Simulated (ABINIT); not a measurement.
## Optical-spectrum calculation of Ac (part 2 of 2)

The same run, continued: Ac (Fm-3m, 1 atom in the cell); Kohn-Sham DFT of a periodic cell, LDA, PseudoDojo NC SR LDA v0.4.1 standard with unnamed-code NC actinides, no spin polarisation (ABINIT 10.8.3); cutoff 1523.84 eV, 10×10×10 k-mesh, Gaussian smearing of 0.2 eV. The structure derives from an entry of the Crystallography Open Database.

Geometry of the input (Å; fractional positions):
```
0.0000  2.6555  2.6555
2.6555  0.0000  2.6555
2.6555  2.6555  0.0000
Ac 0.0000  0.0000  0.0000
```

Log, continued:
```
--- !ResultsGS
iteration_state: {dtset: 1, }
comment   : Summary of ground state results
lattice_vectors:
- [  0.0000000,   5.0181677,   5.0181677, ]
- [  5.0181677,   0.0000000,   5.0181677, ]
- [  5.0181677,   5.0181677,   0.0000000, ]
lattice_lengths: [   7.09676,    7.09676,    7.09676, ]
lattice_angles: [ 60.000,  60.000,  60.000, ] # degrees, (23, 13, 12)
lattice_volume:   2.5273507E+02
convergence: {deltae:  3.280E-11, res2:  5.161E-15, residm:  2.217E-03, diffor: null, }
etotal    :  -3.99135410E+02
entropy   :   0.00000000E+00
fermie    :   4.69305314E-01
cartesian_stress_tensor: # hartree/bohr^3
- [ -9.25727900E-05,   0.00000000E+00,   0.00000000E+00, ]
- [  0.00000000E+00,  -9.25727900E-05,   0.00000000E+00, ]
- [  0.00000000E+00,   0.00000000E+00,  -9.25727900E-05, ]
pressure_GPa:   2.7236E+00
xred      :
- [  0.0000E+00,   0.0000E+00,   0.0000E+00, Ac]
cartesian_forces: # hartree/bohr
- [  0.00000000E+00,   0.00000000E+00,   0.00000000E+00, ]
force_length_stats: {min:   0.00000000E+00, max:   0.00000000E+00, mean:   0.00000000E+00, }
...

 Integrated electronic density in atomic spheres:
 ------------------------------------------------
 Atom  Sphere_radius  Integrated_density
    1        2.00000         23.09064534
================================================================================

 ----iterations are completed or convergence reached----

 Mean square residual over all n,k,spin=   11.238E-06; max=  22.174E-04
 reduced coordinates (array xred) for    1 atoms
       0.000000000000      0.000000000000      0.000000000000
 rms dE/dt=  1.9736E-30; max dE/dt=  0.0000E+00; dE/dt below (all hartree)
    1       0.000000000000     -0.000000000000      0.000000000000

 cartesian coordinates (angstrom) at end:
    1      0.00000000000000     0.00000000000000     0.00000000000000

 cartesian forces (hartree/bohr) at end:
    1      0.00000000000000     0.00000000000000     0.00000000000000
 frms,max,avg= 0.0000000E+00 0.0000000E+00   0.000E+00  0.000E+00  0.000E+00 h/b

 cartesian forces (eV/Angstrom) at end:
    1      0.00000000000000     0.00000000000000     0.00000000000000
 frms,max,avg= 0.0000000E+00 0.0000000E+00   0.000E+00  0.000E+00  0.000E+00 e/A
 length scales=  1.000000000000  1.000000000000  1.000000000000 bohr
              =  0.529177210544  0.529177210544  0.529177210544 angstroms
 Fermi (or HOMO) energy (hartree) =   0.46931   Average Vxc (hartree)=  -0.40115
 Eigenvalues (hartree) for nkpt= 110  k points:
 kpt#   1, nband= 22, wtk=  0.00600, kpt= -0.0500 -0.1000  0.0000 (reduced coord)
  -8.97167   -5.74802   -5.74802   -5.74802   -2.26665   -2.26665   -2.26650   -2.26650
  -2.26650   -0.83424   -0.05787   -0.05189   -0.05135    0.32465    0.50500    0.53490
   0.53560    0.58599    0.59171    0.61713    0.62116    0.65166
      occupation numbers for kpt#   1
   2.00000    2.00000    2.00000    2.00000    2.00000    2.00000    2.00000    2.00000
   2.00000    2.00000    2.00000    2.00000    2.00000    2.00000    0.00000    0.00000
   0.00000    0.00000    0.00000    0.00000    0.00000    0.00000
 prteigrs : prtvol=0 or 1, do not print more k-points.

--- !EnergyTerms
iteration_state     : {dtset: 1, }
comment             : Components of total free energy in Hartree
kinetic             :  1.08495836550674E+02
hartree             :  1.21342569137067E+02
xc                  : -4.84932360255992E+01
Ewald energy        : -1.92095462750546E+02
psp_core            :  3.92838624274168E+00
local_psp           : -3.94550733044257E+02
non_local_psp       :  2.23844851111025E+00
internal            : -3.99134191378809E+02
'-kT*entropy'       : -1.21903685050083E-03
total_energy        : -3.99135410415659E+02
total_energy_eV     : -1.08610278172687E+04
band_energy         : -7.59927635507349E+01
...

 Cartesian components of stress tensor (hartree/bohr^3)
  sigma(1 1)= -9.25727900E-05  sigma(3 2)=  0.00000000E+00
  sigma(2 2)= -9.25727900E-05  sigma(3 1)=  0.00000000E+00
  sigma(3 3)= -9.25727900E-05  sigma(2 1)=  0.00000000E+00

-Cartesian components of stress tensor (GPa)         [Pressure=  2.7236E+00 GPa]
- sigma(1 1)= -2.72358551E+00  sigma(3 2)=  0.00000000E+00
- sigma(2 2)= -2.72358551E+00  sigma(3 1)=  0.00000000E+00
- sigma(3 3)= -2.72358551E+00  sigma(2 1)=  0.00000000E+00

================================================================================
== DATASET  2 ==================================================================

--- !DatasetInfo
iteration_state: {dtset: 2, }
dimensions: {natom: 1, nkpt: 110, mband: 26, nsppol: 1, nspinor: 1, nspden: 1, mpw: 5077, }
cutoff_energies: {ecut:  56.0, pawecutdg:  -1.0, }
electrons: {nelect:   2.90000000E+01, charge:   0.00000000E+00, occopt:   7.00000000E+00, tsmear:   7.34986444E-03, }
meta: {optdriver: 0, ionmov: 0, optcell: 0, iscf: -3, paral_kgb: 0, }
...

 mkfilename : getden/=0, take file _DEN from output of DATASET   1.

 Exchange-correlation functional for the present dataset will be:
  LDA: Perdew-Wang 92 LSD fit to Ceperley-Alder data - ixc=7
  J.P.Perdew and Y.Wang, PRB 45, 13244 (1992)

 Real(R)+Recip(G) space primitive vectors, cartesian coordinates (Bohr,Bohr^-1):
 R(1)=  0.0000000  5.0181677  5.0181677  G(1)= -0.0996380  0.0996380  0.0996380
 R(2)=  5.0181677  0.0000000  5.0181677  G(2)=  0.0996380 -0.0996380  0.0996380
 R(3)=  5.0181677  5.0181677  0.0000000  G(3)=  0.0996380  0.0996380 -0.0996380
 Unit cell volume ucvol=  2.5273507E+02 bohr^3
 Angles (23,13,12)=  6.00000000E+01  6.00000000E+01  6.00000000E+01 degrees

 getcut: wavevector=  0.0000  0.0000  0.0000  ngfft=  48  48  48
         ecut(hartree)=     56.000   => boxcut(ratio)=   2.00781
--------------------------------------------------------------------------------

================================================================================

--- !BeginCycle
iteration_state: {dtset: 2, }
solver: {iscf: -3, nstep: 120, nline: 4, wfoptalg: 0, }
tolerances: {tolwfr: 1.00E-12, }
...

     iter   Etot(hartree)      deltaE(h)  residm     vres2
 Non-SCF case, kpt    1 ( -0.05000 -0.10000  0.00000), residuals and eigenvalues=
  6.96E-13  7.66E-13  6.91E-13  7.82E-13  5.39E-13  6.44E-13  4.56E-13  3.12E-13
  4.17E-13  7.98E-13  2.74E-13  4.83E-13  2.36E-13  1.94E-13  5.67E-13  1.47E-13
  6.68E-13  2.87E-13  1.56E-13  3.02E-13  8.70E-13  3.19E-13  1.13E-12  1.04E-08
  5.43E-09  1.68E-08
 -8.9717E+00 -5.7480E+00 -5.7480E+00 -5.7480E+00 -2.2666E+00 -2.2666E+00
 -2.2665E+00 -2.2665E+00 -2.2665E+00 -8.3424E-01 -5.7870E-02 -5.1890E-02
 -5.1355E-02  3.2465E-01  5.0500E-01  5.3490E-01  5.3560E-01  5.8599E-01
  5.9171E-01  6.1712E-01  6.2115E-01  6.5058E-01  6.6422E-01  7.1310E-01
  7.1400E-01  7.1518E-01
 prteigrs : prtvol=0 or 1, do not print more k-points.

--- !ResultsGS
iteration_state: {dtset: 2, }
comment   : Summary of ground state results
lattice_vectors:
- [  0.0000000,   5.0181677,   5.0181677, ]
- [  5.0181677,   0.0000000,   5.0181677, ]
- [  5.0181677,   5.0181677,   0.0000000, ]
lattice_lengths: [   7.09676,    7.09676,    7.09676, ]
lattice_angles: [ 60.000,  60.000,  60.000, ] # degrees, (23, 13, 12)
lattice_volume:   2.5273507E+02
convergence: {deltae:  0.000E+00, res2:  0.000E+00, residm:  9.999E-13, diffor:  0.000E+00, }
etotal    :  -3.99135410E+02
entropy   :   0.00000000E+00
fermie    :   4.69305313E-01
cartesian_stress_tensor: null
pressure_GPa: null
xred      :
- [  0.0000E+00,   0.0000E+00,   0.0000E+00, Ac]
cartesian_forces: null
force_length_stats: {min: null, max: null, mean: null, }
...

 Integrated electronic density in atomic spheres:
 ------------------------------------------------
 Atom  Sphere_radius  Integrated_density
    1        2.00000         23.09064534
================================================================================

 ----iterations are completed or convergence reached----

 Mean square residual over all n,k,spin=   50.570E-14; max=  99.987E-14
 reduced coordinates (array xred) for    1 atoms
       0.000000000000      0.000000000000      0.000000000000

 cartesian coordinates (angstrom) at end:
    1      0.00000000000000     0.00000000000000     0.00000000000000
 length scales=  1.000000000000  1.000000000000  1.000000000000 bohr
              =  0.529177210544  0.529177210544  0.529177210544 angstroms
 Eigenvalues (hartree) for nkpt= 110  k points:
 kpt#   1, nband= 26, wtk=  0.00600, kpt= -0.0500 -0.1000  0.0000 (reduced coord)
  -8.97167   -5.74802   -5.74802   -5.74802   -2.26665   -2.26665   -2.26650   -2.26650
  -2.26650   -0.83424   -0.05787   -0.05189   -0.05135    0.32465    0.50500    0.53490
   0.53560    0.58599    0.59171    0.61712    0.62115    0.65058    0.66422    0.71310
   0.71400    0.71518
      occupation numbers for kpt#   1
   2.00000    2.00000    2.00000    2.00000    2.00000    2.00000    2.00000    2.00000
   2.00000    2.00000    2.00000    2.00000    2.00000    2.00000    0.00000    0.00000
   0.00000    0.00000    0.00000    0.00000    0.00000    0.00000    0.00000    0.00000
   0.00000    0.00000
 prteigrs : prtvol=0 or 1, do not print more k-points.

--- !EnergyTerms
iteration_state     : {dtset: 2, }
comment             : Components of total free energy in Hartree
kinetic             :  1.08495836017208E+02
hartree             :  1.21342569137067E+02
xc                  : -4.84932360255992E+01
Ewald energy        : -1.92095462750546E+02
psp_core            :  3.92838624274168E+00
local_psp           : -3.94550733044257E+02
non_local_psp       :  2.23844853938917E+00
internal            : -3.99134191883996E+02
'-kT*entropy'       : -1.21903685002446E-03
total_energy        : -3.99135410920846E+02
...

--- !EnergyTermsDC
iteration_state     : {dtset: 2, }
comment             : '"Double-counting" decomposition of free energy'
band_energy         : -7.59927635508685E+01
Ewald energy        : -1.92095462750546E+02
psp_core            :  3.92838624274168E+00
xc_dc               : -1.34974351320154E+02
internal            : -3.99134191378827E+02
'-kT*entropy'       : -1.21903685002446E-03
total_energy_dc     : -3.99135410415677E+02
...

================================================================================
== DATASET  3 ==================================================================

--- !DatasetInfo
iteration_state: {dtset: 3, }
dimensions: {natom: 1, nkpt: 110, mband: 22, nsppol: 1, nspinor: 1, nspden: 1, mpw: 5077, }
cutoff_energies: {ecut:  56.0, pawecutdg:  -1.0, }
electrons: {nelect:   2.90000000E+01, charge:   0.00000000E+00, occopt:   7.00000000E+00, tsmear:   7.34986444E-03, }
meta: {optdriver: 8, wfk_task: 7, }
...

 mkfilename : getwfk/=0, take file _WFK from output of DATASET   2.

 Exchange-correlation functional for the present dataset will be:
  LDA: Perdew-Wang 92 LSD fit to Ceperley-Alder data - ixc=7
  J.P.Perdew and Y.Wang, PRB 45, 13244 (1992)

--------------------------------------------------------------------------------

 Computation of velocity matrix elements (DDK)

 Parameters extracted from the Abinit header:
    ecut:     56.0
    nkpt:    4000
    mband:   26
    nsppol:  1
    nspinor: 1
    useylm:  0
    inclvkb: 2
    bmin: 1, bmax: 26
    Computing diagonal and off-diagonal matrix elements
    Between band index bmin: 1, bmax: 26

== END DATASET(S) ==============================================================
================================================================================

 -outvars: echo values of variables after computation  --------
            acell      1.0000000000E+00  1.0000000000E+00  1.0000000000E+00 Bohr
           etotal1    -3.9913541042E+02
           etotal2    -3.9913541042E+02
           etotal3     0.0000000000E+00
            fcart1     0.0000000000E+00  0.0000000000E+00  0.0000000000E+00
            fcart3     0.0000000000E+00  0.0000000000E+00  0.0000000000E+00
            rprim      0.0000000000E+00  5.0181677239E+00  5.0181677239E+00
                       5.0181677239E+00  0.0000000000E+00  5.0181677239E+00
                       5.0181677239E+00  5.0181677239E+00  0.0000000000E+00
           strten1    -9.2572789980E-05 -9.2572789980E-05 -9.2572789980E-05
                       0.0000000000E+00  0.0000000000E+00  0.0000000000E+00
           strten3     0.0000000000E+00  0.0000000000E+00  0.0000000000E+00
                       0.0000000000E+00  0.0000000000E+00  0.0000000000E+00
 Calculation completed.
```

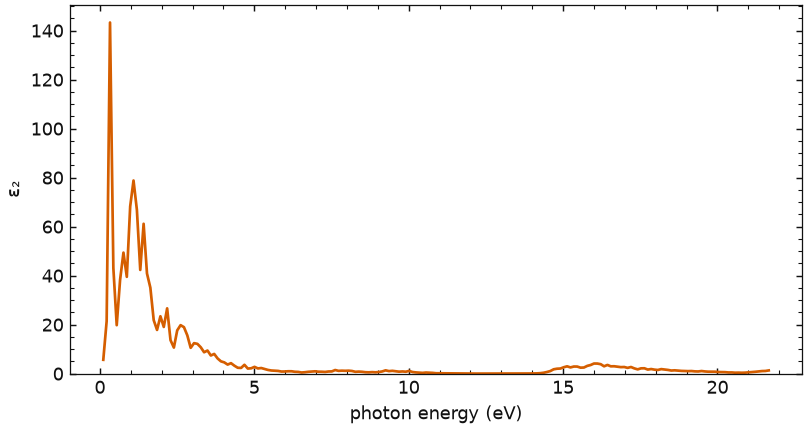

*Imaginary part of the dielectric function (first component that the program prints).*

The highest peak, 143.3, lies at 0.33 eV.

Key numbers:

```json
{"quantity": "outcome", "value": "converged"}
{"quantity": "space group (tolerance 0.01 Å)", "value": "Fm-3m (225)"}
{"quantity": "electrons treated", "value": "29"}
{"quantity": "free energy", "value": "−10861.0278 eV"}
{"quantity": "Fermi energy of the self-consistent step", "value": "12.770 eV"}
{"quantity": "pressure", "value": "2.72 GPa"}
{"quantity": "largest force (length of the vector)", "value": "under 0.001 eV/Å"}
{"quantity": "hardware", "value": "4 threads of Intel Xeon (Sapphire Rapids), 32 GiB of memory available, shared host"}
{"quantity": "wall time", "value": "6.3 min (CPU time 25 min)"}
{"quantity": "peak memory", "value": "10 GiB"}
```

Further notes kept with the run: Slow version without MPI-IO support. Processors send data to master. Points of doubt noted for this run: no intraband term. Spin–orbit coupling is left out, which matters for Ac.
